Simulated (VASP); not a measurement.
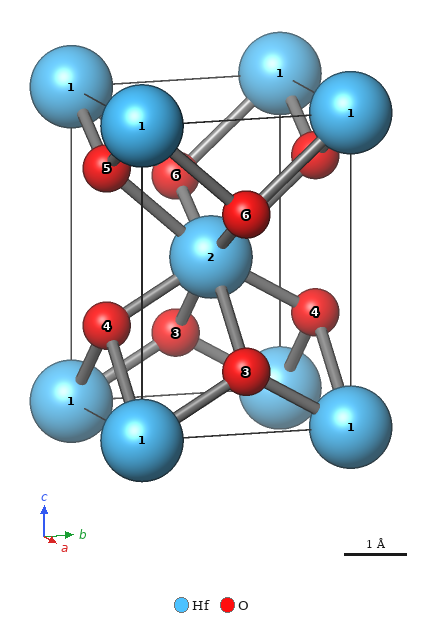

**Figure 1.** The structure (ball-and-stick view of the cell of the calculation, seen slightly off an axis; atoms are numbered from 1 in the order of the input). An atom can appear more than once, as a periodic image.

Single-point calculation of HfO2

The run: single-point calculation of HfO2 (P4₂/nmc, 6 atoms in the cell). Method and program: Kohn-Sham DFT of a periodic cell, LDA, VASP PAW LDA potentials, soft, no spin polarisation (VASP 6.6.1).

The structure derives from a Materials Project entry. It belongs to a series of runs on one base structure; here: grid = ENCUT=700 k=9x9x7 ISMEAR=0 SIGMA=0.05 PREC=Accurate EDIFF=1e-07 LREAL=False ADDGRID=False LASPH=True.

OSZICAR:
```
N       E                     dE             d eps       ncg     rms          rms(c)
DAV:   1     0.372618931167E+03    0.37262E+03   -0.28140E+04  3720   0.181E+03
DAV:   2    -0.572082124738E+02   -0.42983E+03   -0.41350E+03  4052   0.480E+02
DAV:   3    -0.769917769512E+02   -0.19784E+02   -0.19700E+02  4660   0.961E+01
DAV:   4    -0.771604656681E+02   -0.16869E+00   -0.16862E+00  4622   0.952E+00
DAV:   5    -0.771618910640E+02   -0.14254E-02   -0.14253E-02  4726   0.869E-01    0.786E+01
DAV:   6    -0.665587528528E+02    0.10603E+02   -0.47410E+01  4659   0.477E+01    0.725E+01
DAV:   7    -0.663592622370E+02    0.19949E+00   -0.23710E+00  4517   0.981E+00    0.527E+01
DAV:   8    -0.662568624377E+02    0.10240E+00   -0.79989E-01  4793   0.736E+00    0.162E+01
DAV:   9    -0.662045249470E+02    0.52337E-01   -0.27229E-01  4462   0.371E+00    0.360E+00
DAV:  10    -0.662027962305E+02    0.17287E-02   -0.79500E-03  4674   0.667E-01    0.117E+00
DAV:  11    -0.662027822867E+02    0.13944E-04   -0.74713E-04  4589   0.194E-01    0.300E-01
DAV:  12    -0.662027792563E+02    0.30304E-05   -0.17552E-05  4756   0.321E-02    0.154E-01
DAV:  13    -0.662027792753E+02   -0.18961E-07   -0.29605E-06  4581   0.127E-02    0.352E-02
DAV:  14    -0.662027792361E+02    0.39167E-07   -0.24895E-07  3927   0.325E-03
   1 F= -.66202779E+02 E0= -.66202779E+02  d E =-.574000E-14
```

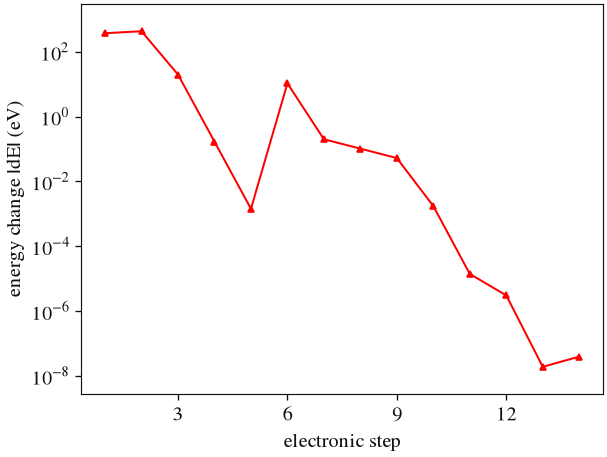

**Figure 2.** Convergence of the self-consistent field: energy change |dE| against the electronic step. It takes 14 electronic steps. The density is held fixed in the first few steps, and dE rises again when its update begins.

Parts of OUTCAR:
```
PREC = Accurate
   ENCUT = 700
   EDIFF = 1E-7
   ISMEAR = 0
   LREAL = F
   LASPH = T
   NELM = 100
   ISIF = 2
   GGA = CA

 Found     60 irreducible k-points:

 Following reciprocal coordinates:
            Coordinates               Weight
  0.000000  0.000000  0.000000      1.000000
  0.111111  0.000000  0.000000      4.000000
  0.222222  0.000000  0.000000      4.000000
  0.333333  0.000000  0.000000      4.000000
  0.444444  0.000000  0.000000      4.000000
  0.111111  0.111111  0.000000      4.000000
   k-points           NKPTS =     60   k-points in BZ     NKDIM =     60   number of bands    NBANDS=     31
   number of dos      NEDOS =    301   number of ions     NIONS =      6
   total plane-waves  NPLWV =  49152
   dimension x,y,z NGX =    32 NGY =   32 NGZ =   48
   dimension x,y,z NGXF=    64 NGYF=   64 NGZF=   96
   ions per type =               2   4
   NGX,Y,Z   is equivalent  to a cutoff of  14.95, 14.95, 15.43 a.u.
   NGXF,Y,Z  is equivalent  to a cutoff of  29.90, 29.90, 30.86 a.u.
 SYSTEM =  unknown system
   PREC   = accura    normal or accurate (medium, high low for compatibility)
   ISTART =      0    job   : 0-new  1-cont  2-samecut
   ICHARG =      2    charge: 1-file 2-atom 10-const
   ISPIN  =      1    spin polarized calculation?
   LNONCOLLINEAR =      F non collinear calculations
   LSORBIT =      F    spin-orbit coupling
   LASPH  =      T    aspherical Exc in radial PAW
   ENCUT  =  700.0 eV  51.45 Ry    7.17 a.u.   7.68  7.68 11.16*2*pi/ulx,y,z
   NELM   =    100;   NELMIN=  2; NELMDL= -5     # of ELM steps
   EDIFF  = 0.1E-06   stopping-criterion for ELM
   LREAL  =      F    real-space projection
   EDIFFG = 0.1E-05   stopping-criterion for IOM
   NSW    =      0    number of steps for IOM
   IBRION =     -1    ionic relax: 0-MD 1-quasi-New 2-CG
   NFREE  =      0    steps in history (QN), initial steepest desc. (CG)
   ISIF   =      2    stress and relaxation
   ISYM   =      2    0-nonsym 1-usesym 2-fastsym
   POTIM  = 0.5000    time-step for ionic-motion
   TEBEG  =    0.0;   TEEND  =   0.0 temperature during run
   PSTRESS=    0.0 pullay stress
   NELECT =      44.0000    total number of electrons
   NUPDOWN=      -1.0000    fix difference up-down
   EMIN   =  10.00;   EMAX   =-10.00  energy-range for DOS
   EFERMI =   0.00;   METHOD = LEGACY
   ISMEAR =     0;   SIGMA  =   0.05  broadening in eV -4-tet -1-fermi 0-gaus
   EFERMI_NEDOS =   21; number of points for ismear=-14 and -15
   IALGO  =     38    algorithm
   IMIX   =      4    mixing-type and parameters
     AMIX     =   0.40;   BMIX     =  1.00
     AMIX_MAG =   1.60;   BMIX_MAG =  1.00
  volume/ion in A,a.u.               =      10.91        73.64
  Fermi-wavevector in a.u.,A,eV,Ry     =   1.433963  2.709797 27.976972  2.056249
  Thomas-Fermi vector in A             =   2.553423
   LORBIT       =      0    0 simple, 1 ext, 2 COOP (PROOUT), +10 PAW based schemes
   GGA     = CA    functional components
   LHFCALC =     F    Hartree Fock is set to
   AEXX    =    0.0000 exact exchange contribution
   IVDW    =     0    specifies the selected vdW correction
   LEPSILON=     F    determine dielectric tensor
   LRPA    =     F    only Hartree local field effects (RPA)
 non-spin polarized calculation
 Gauss-broadening in eV      SIGMA  =   0.05
  energy-cutoff  :      700.00
  volume of cell :       65.47
 maximum number of plane-waves:      2771
 NGX is ok and might be reduce to    32
   NGX = 15   NGY = 15   NGZ = 23

 number of electron      43.9999996 magnetization

 Free energy of the ion-electron system (eV)
  ---------------------------------------------------
  ext. energy  EPLUGINS =         0.00000000
  ---------------------------------------------------
  free energy    TOTEN  =       -66.20277924 eV

  energy without entropy =      -66.20277924  energy(sigma->0) =      -66.20277924

 E-fermi :   3.8469     XC(G=0): -12.2835     alpha+bet :-12.9864

 val. band max:        3.5989710959   @ k =   0.2222   0.2222   0.0000
 cond. band min:       8.1535082727   @ k =   0.0000   0.0000   0.0000
 fundamental gap:      4.5545371767
 Fermi energy:         3.8468583953

 k-point     1 :       0.0000    0.0000    0.0000
  band No.  band energies     occupation
      1     -25.5569      2.00000
      2     -25.1812      2.00000
      3     -25.1812      2.00000
      4     -25.1083      2.00000
      5     -25.0639      2.00000
      6     -25.0639      2.00000
      7     -14.2133      2.00000
      8     -12.5150      2.00000
      9     -12.1200      2.00000
     10     -11.5105      2.00000
     11      -1.8265      2.00000
     12      -1.2378      2.00000
     13      -1.0374      2.00000
     14      -1.0374      2.00000
     15       0.9415      2.00000
     16       0.9415      2.00000
     17       2.2791      2.00000
     18       2.2791      2.00000
     19       2.8689      2.00000
     20       3.4819      2.00000
     21       3.5152      2.00000
     22       3.5152      2.00000
     23       8.1535      0.00000
     24       8.1744      0.00000
     25       9.4577      0.00000
     26       9.6437      0.00000
     27      10.0110      0.00000
     28      11.1290      0.00000
     29      12.6242      0.00000
     30      12.6242      0.00000
     31      14.4435      0.00000

 k-point     2 :       0.1111    0.0000    0.0000
  band No.  band energies     occupation
      1     -25.5385      2.00000
      2     -25.2174      2.00000
      3     -25.1760      2.00000
      4     -25.1133      2.00000
      5     -25.1060      2.00000
      6     -25.0657      2.00000
      7     -14.0924      2.00000
      8     -12.4806      2.00000
      9     -12.1304      2.00000
     10     -11.5630      2.00000
     11      -1.8859      2.00000
     12      -1.1830      2.00000
     13      -0.9528      2.00000
     14      -0.6488      2.00000
     15       0.7548      2.00000
     16       0.9426      2.00000
     17       2.1619      2.00000
     18       2.1871      2.00000
     19       2.8829      2.00000
     20       3.2624      2.00000
     21       3.4122      2.00000
     22       3.5096      2.00000
     23       8.3150      0.00000
     24       8.4075      0.00000
     25       9.4242      0.00000
     26       9.6400      0.00000
     27      10.3015      0.00000
     28      11.1978      0.00000
     29      12.3657      0.00000
     30      12.6350      0.00000
     31      14.1089      0.00000

 k-point     3 :       0.2222    0.0000    0.0000
  band No.  band energies     occupation
      1     -25.4875      2.00000
      2     -25.3024      2.00000
      3     -25.2107      2.00000
      4     -25.1615      2.00000
      5     -25.1351      2.00000
      6     -25.0716      2.00000
      7     -13.7684      2.00000
      8     -12.4257      2.00000
      9     -12.1498      2.00000
     10     -11.6927      2.00000
     11      -1.7547      2.00000
     12      -1.0529      2.00000
     13      -0.7045      2.00000
     14       0.0794      2.00000
     15       0.4148      2.00000
     16       0.9622      2.00000
     17       1.8341      2.00000
     18       1.8733      2.00000
     19       2.6875      2.00000
     20       2.8506      2.00000
     21       3.3090      2.00000
     22       3.5549      2.00000
     23       8.5857      0.00000
     24       8.8995      0.00000
     25       9.1961      0.00000
     26       9.6388      0.00000
     27      10.9808      0.00000
     28      11.4325      0.00000
     29      11.9680      0.00000
     30      12.6835      0.00000
     31      13.3374      0.00000

 k-point     4 :       0.3333    0.0000    0.0000
  band No.  band energies     occupation
      1     -25.4198      2.00000
      2     -25.3913      2.00000
      3     -25.3230      2.00000
      4     -25.1778      2.00000
      5     -25.1411      2.00000
      6     -25.0823      2.00000
      7     -13.3404      2.00000
      8     -12.4549      2.00000
      9     -12.1471      2.00000
     10     -11.8391      2.00000
     11      -1.3474      2.00000
     12      -0.9358      2.00000
     13      -0.3090      2.00000
     14      -0.0208      2.00000
     15       1.0414      2.00000
     16       1.0769      2.00000
     17       1.3516      2.00000
     18       1.3579      2.00000
     19       2.0687      2.00000
     20       2.7244      2.00000
     21       3.3140      2.00000
     22       3.5645      2.00000
     23       8.6489      0.00000
     24       8.8868      0.00000
     25       9.3366      0.00000
     26       9.6501      0.00000
     27      10.9220      0.00000
     28      11.7198      0.00000
     29      12.4204      0.00000
     30      12.5587      0.00000
     31      12.8225      0.00000

 k-point     5 :       0.4444    0.0000    0.0000
  band No.  band energies     occupation
      1     -25.4408      2.00000
      2     -25.4274      2.00000
      3     -25.3149      2.00000
      4     -25.2404      2.00000
      5     -25.1187      2.00000
      6     -25.0983      2.00000
      7     -12.9296      2.00000
      8     -12.6250      2.00000
      9     -12.0893      2.00000
     10     -11.9749      2.00000
     11      -0.9790      2.00000
     12      -0.8996      2.00000
     13       0.1099      2.00000
     14       0.2028      2.00000
     15       0.7212      2.00000
     16       0.7811      2.00000
     17       1.2296      2.00000
     18       1.5669      2.00000
     19       1.8470      2.00000
     20       2.4002      2.00000
     21       3.4078      2.00000
     22       3.5130      2.00000
     23       8.5751      0.00000
     24       8.6417      0.00000
     25       9.5784      0.00000
     26       9.6525      0.00000
     27      10.8469      0.00000
     28      11.2963      0.00000
     29      12.5780      0.00000
     30      12.7374      0.00000
     31      13.0989      0.00000

 k-point     6 :       0.1111    0.1111    0.0000
  band No.  band energies     occupation
      1     -25.5208      2.00000
      2     -25.2327      2.00000
      3     -25.1918      2.00000
      4     -25.1299      2.00000
      5     -25.1175      2.00000
      6     -25.0850      2.00000
      7     -13.9725      2.00000
      8     -12.4408      2.00000
      9     -12.1425      2.00000
     10     -11.6153      2.00000
     11      -1.8745      2.00000
     12      -1.1201      2.00000
     13      -0.8981      2.00000
     14      -0.3130      2.00000
     15       0.4687      2.00000
     16       1.0599      2.00000
     17       1.8715      2.00000
     18       2.1408      2.00000
     19       2.8058      2.00000
     20       3.1387      2.00000
     21       3.4948      2.00000
     22       3.5374      2.00000
     23       8.4723      0.00000
     24       8.5539      0.00000
     25       9.3922      0.00000
     26       9.6154      0.00000
     27      10.6069      0.00000
     28      11.2544      0.00000
     29      12.1888      0.00000
     30      12.5545      0.00000
     31      13.9784      0.00000

 [... further k-points ...]

------------------------ aborting loop because EDIFF is reached ----------------------------------------

  FORCE on cell =-STRESS in cart. coord.  units (eV):
  Direction    XX          YY          ZZ          XY          YZ          ZX
  --------------------------------------------------------------------------------------
  -------------------------------------------------------------------------------------
  Total       -2.8845899     -2.8845899     -3.1252766      0.0000000      0.0000000      0.0000000
  in kB      -70.5880515    -70.5880515    -76.4778321      0.0000000      0.0000000      0.0000000
  external PRESSURE =     -72.5513117 kB  Pullay stress =       0.0000000 kB

 VOLUME and BASIS-vectors are now :
 -----------------------------------------------------------------------------
  energy-cutoff  :      700.00
  volume of cell :       65.47
      direct lattice vectors                 reciprocal lattice vectors
     3.558019330  0.000000000  0.000000000     0.281055247  0.000000000  0.000000000
     0.000000000  3.558019330  0.000000000     0.000000000  0.281055247  0.000000000
     0.000000000  0.000000000  5.171861210     0.000000000  0.000000000  0.193353990

 POSITION                                       TOTAL-FORCE (eV/Angst)
 -----------------------------------------------------------------------------------
      0.00000      0.00000      0.00000         0.000000     -0.000000     -0.000000
      1.77901      1.77901      2.58593         0.000000      0.000000     -0.000000
      0.00000      1.77901      1.01993         0.000000     -0.000000      0.011172
      1.77901      0.00000      1.56600        -0.000000     -0.000000     -0.011172
      1.77901      0.00000      4.15193         0.000000     -0.000000     -0.011172
      0.00000      1.77901      3.60586        -0.000000     -0.000000      0.011172
 -----------------------------------------------------------------------------------
    total drift:                                0.000000      0.000000      0.000000

  FREE ENERGIE OF THE ION-ELECTRON SYSTEM (eV)
  ---------------------------------------------------
  free  energy   TOTEN  =       -66.2027792361 eV

  energy  without entropy=      -66.2027792361  energy(sigma->0) =      -66.20277924
```

CONTCAR:
```
HfO2
   1.00000000000000
     3.5580193300000000    0.0000000000000000    0.0000000000000000
     0.0000000000000000    3.5580193300000000    0.0000000000000000
     0.0000000000000000    0.0000000000000000    5.1718612100000003
  Hf              O
     2     4
Direct
     0.0000000000000000    0.0000000000000000    0.0000000000000000
     0.5000000000000000    0.5000000000000000    0.5000000000000000
     0.0000000000000000    0.5000000000000000    0.1972078800000006
     0.5000000000000000    0.0000000000000000    0.3027921199999994
     0.5000000000000000    0.0000000000000000    0.8027921199999994
     0.0000000000000000    0.5000000000000000    0.6972078800000006

  0.00000000E+00  0.00000000E+00  0.00000000E+00
  0.00000000E+00  0.00000000E+00  0.00000000E+00
  0.00000000E+00  0.00000000E+00  0.00000000E+00
  0.00000000E+00  0.00000000E+00  0.00000000E+00
  0.00000000E+00  0.00000000E+00  0.00000000E+00
  0.00000000E+00  0.00000000E+00  0.00000000E+00
```

The run was set up as follows.

INCAR:
```
  PREC = Accurate
  ENCUT = 700
  EDIFF = 1E-7
  ISMEAR = 0
  SIGMA = 0.05
  LREAL = F
  LASPH = T
  NELM = 100
  ALGO = Normal
  ISIF = 2
  LWAVE = F
  LCHARG = F
  GGA = CA
  NBANDS = 31
  ADDGRID = F
```

KPOINTS:
```
Automatic mesh
0
Gamma
  9 9 7
```

POSCAR:
```
HfO2
1.0
    3.5580193300      0.0000000000      0.0000000000
    0.0000000000      3.5580193300      0.0000000000
    0.0000000000      0.0000000000      5.1718612100
Hf O
2 4
Direct
    0.0000000000      0.0000000000      0.0000000000
    0.5000000000      0.5000000000      0.5000000000
    0.0000000000      0.5000000000      0.1972078800
    0.5000000000      0.0000000000      0.3027921200
    0.5000000000      0.0000000000      0.8027921200
    0.0000000000      0.5000000000      0.6972078800
```

Run as:
```bash
cat potpaw_LDA.64/Hf_pv/POTCAR potpaw_LDA.64/O_s/POTCAR > POTCAR
mpirun -np 1 vasp_std > vasp.out
```

Summary:

| quantity | value |
| --- | --- |
| outcome | converged |
| space group (tolerance 0.01 Å) | P4₂/nmc (137) |
| electrons treated | 44 |
| free energy | −66.2028 eV |
| gap on the k-point mesh | 4.55 eV |
| pressure | −7.26 GPa |
| largest force (length of the vector) | 0.011 eV/Å |
| hardware | 1 thread of AMD EPYC (Zen 5), 450 GiB of memory available, shared host |
| wall time | 98 s |
| peak memory | 0.25 GiB |

Settings noted for this run: grid = ENCUT=700 k=9x9x7 ISMEAR=0 SIGMA=0.05 PREC=Accurate EDIFF=1e-07 LREAL=False ADDGRID=False LASPH=True. The settings depart from the standard set-up of this series, which can bear on the numbers. The mesh needn't hold the band edges, so the true gap of this method can differ. Spin–orbit coupling is left out, which matters for Hf.
